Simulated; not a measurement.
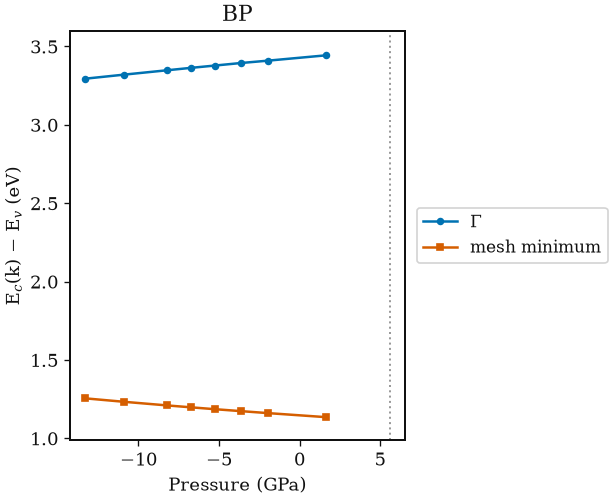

Lowest conduction level at Γ, counted from the valence-band top at Γ, and the lowest one over the whole k mesh (the mesh minimum, which lies off that point). One run is left out (dotted line).

System: zincblende BP, space group F-43m (No. 216), 2 atoms in the primitive cell. The cell is scaled uniformly. Computed with an electronic-structure code: LDA, all-electron LAPW, no spin polarisation, no spin-orbit coupling, 12×12×12 k mesh, Fermi-Dirac smearing of 0.08 eV.

```
 pressure  Γ (eV)  mesh minimum (eV)  volume (Å³/atom)
−13.3 GPa    3.29               1.25             12.38
−10.9 GPa    3.32               1.23             12.15
 −8.2 GPa    3.35               1.21             11.92
 −6.8 GPa    3.36               1.20             11.80
 −5.2 GPa    3.38               1.19             11.68
 −3.7 GPa    3.39               1.17             11.56
 −2.0 GPa    3.41               1.16             11.45
  1.6 GPa    3.44               1.13             11.21
```

### Fill in the row for 5.6 GPa.

Fits through the other points give 3.48 eV at Γ and 1.10 eV at the mesh minimum (straight lines). The run itself gives 3.48 and 1.11 eV, within 0.01 eV of the estimates.

### What are the pressure coefficients?

Straight lines through the points have slopes of +10 at Γ and −8 at the mesh minimum (meV per GPa).

LDA, GGA and most meta-GGA functionals understate gaps.

Cost: 9 timed runs behind this (inputs of 2 atoms) took 5.4 to 13 s of wall time each (median 11 s), on one thread of Arm Neoverse V1 or Intel Xeon 6975P-C (Granite Rapids). Launch command: `dft run input.yaml --threads 1 --pin off --max-ram 3072MiB --backend cpu --events-out ev --progress --plain --runs-dir out`. The hosts were shared, and the program was a development build.
